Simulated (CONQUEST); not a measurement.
**NaBi: 7 runs along one coordinate**

System: NaBi (P4/mmm, 2 atoms in the cell).
Method: Kohn-Sham DFT of a periodic cell, PBE, PseudoDojo NC PBE, no spin polarisation (CONQUEST 1.3).

The 7 runs differ only in the geometry, by an even scaling of the cell at fixed fractional positions. The structure derives from a Materials Project entry.

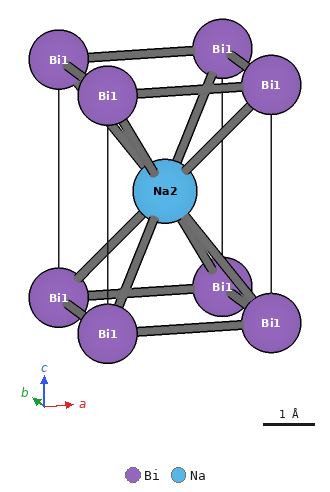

Figure 1. The structure of run 4 (ball-and-stick view of the cell of the calculation, seen slightly off an axis; atoms are numbered from 1 in the order of the input).

## Input of run 4
```
IO.Title NaBi
IO.Coordinates coords.dat
IO.FractionalAtomicCoords T
IO.Iprint 2
IO.Iprint_init 1
General.NumberOfSpecies 2
General.PseudopotentialType hamann
AtomMove.TypeOfRun static
AtomMove.FullStress T
Grid.PointsAlongX 32
Grid.PointsAlongY 32
Grid.PointsAlongZ 48
DM.SolutionMethod diagon
Diag.MPMesh T
Diag.GammaCentred T
Diag.MPMeshX 8
Diag.MPMeshY 8
Diag.MPMeshZ 6
Diag.kT 0.00183747
minE.SCTolerance 1e-6
SC.MaxIters 100
IO.AtomChargeOutput T
%block ChemicalSpeciesLabel
1 208.980 Bi
2 22.990 Na
%endblock
```

Command:
```bash
Conquest
```

Lattice vectors (Å) and fractional positions of run 4:
```
   3.405204    0.000000    0.000000
   0.000000    3.405204    0.000000
   0.000000    0.000000    4.867139
Bi  0.000000  0.000000  0.000000
Na  0.500000  0.500000  0.500000
```

Run 5 has the same physical settings and fractional positions; its lattice vectors (Å) are:
```
   3.427755    0.000000    0.000000
   0.000000    3.427755    0.000000
   0.000000    0.000000    4.899372
```

## Results, with one run withheld

| run | volume per atom (Å³) | free energy per atom, from the lowest run given (meV) | pressure (GPa) |
| --- | --- | --- | --- |
| 1 | 26.525 | 29.12 | 3.78 |
| 2 | 27.090 | 17.35 | 2.92 |
| 3 | 27.654 | 8.71 | 1.97 |
| 4 | 28.218 | 3.31 | 1.07 |
| 5 | 28.783 | ? | ? |
| 6 | 29.347 | 0.00 | −0.09 |
| 7 | 29.911 | 1.42 | −0.71 |

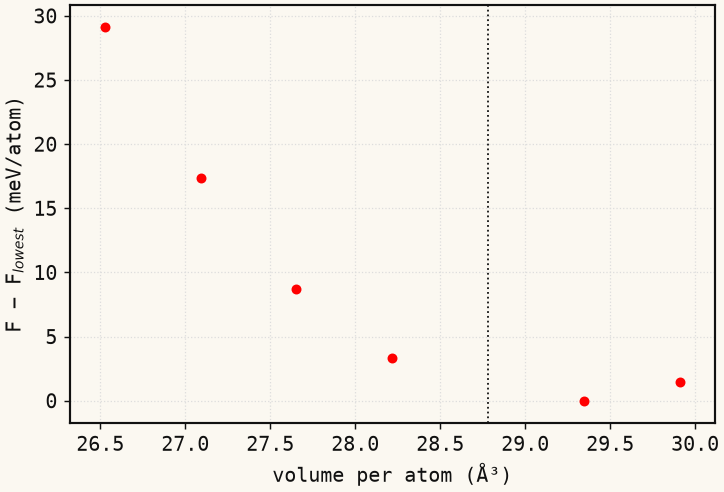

Figure 2. Free energy per atom of the runs given; the dotted line marks run 5.

Estimate the energy of run 5 from the others.

A cubic polynomial in V^(−2/3) (the Birch–Murnaghan form), fitted to the 6 runs given, misses them by at most 0.10 meV per atom. With x = V^(−2/3) − 0.10824 Å⁻², it reads F = 4.3915 + 3271.5 x + 6.0723e+05 x² + 4.9083e+06 x³ (meV per atom). At run 5 it gives 0.48 meV per atom, and the run itself gives 0.66. The slope of the fit gives a pressure −dF/dV of 0.46 GPa there, and the run prints 0.45 GPa. The fit has its minimum at 29.202 Å³ per atom, where V d²F/dV² gives 30.7 GPa. Cell shape and fractional positions are held, so this is the stiffness under even scaling; the relaxed bulk modulus wasn't computed.

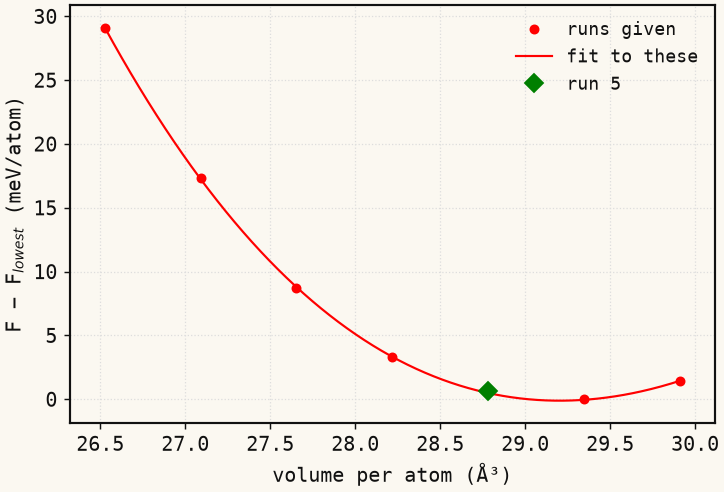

Figure 3. The fit and the withheld run.

## Some lines of the output (run 5)
```
[...]
          DFT Total Energy                 :      -127.768106402127287 Ha
          Free Energy (E-TS)               :      -127.769945784578525 Ha
          DFT Total Energy                 :      -127.769164928355096 Ha
          Free Energy (E-TS)               :      -127.769555753497215 Ha
          DFT Total Energy                 :      -127.769284795642335 Ha
          Free Energy (E-TS)               :      -127.769555899215050 Ha
          DFT Total Energy                 :      -127.769285027533343 Ha
          Free Energy (E-TS)               :      -127.769556392343276 Ha
          DFT Total Energy                 :      -127.769285365520133 Ha
          Free Energy (E-TS)               :      -127.769556176263919 Ha
          DFT Total Energy                 :      -127.769285243961519 Ha
      | Free Energy as E-TS      =      -127.769556176263919 Ha
      |* DFT total energy        =      -127.769285243961519 Ha
    force: Average pressure:      0.44858006 GPa
```

Notes: Spin–orbit coupling is left out, which matters for Bi. With a small basis of atomic orbitals these values can differ much from converged plane-wave results.

Run times: 7 timed runs behind this (PBE equation of state) needed 29 to 36 s of wall time each (median 33 s), on one thread of Intel Xeon 6975P-C (Granite Rapids). The hosts were shared, so the times are rough.
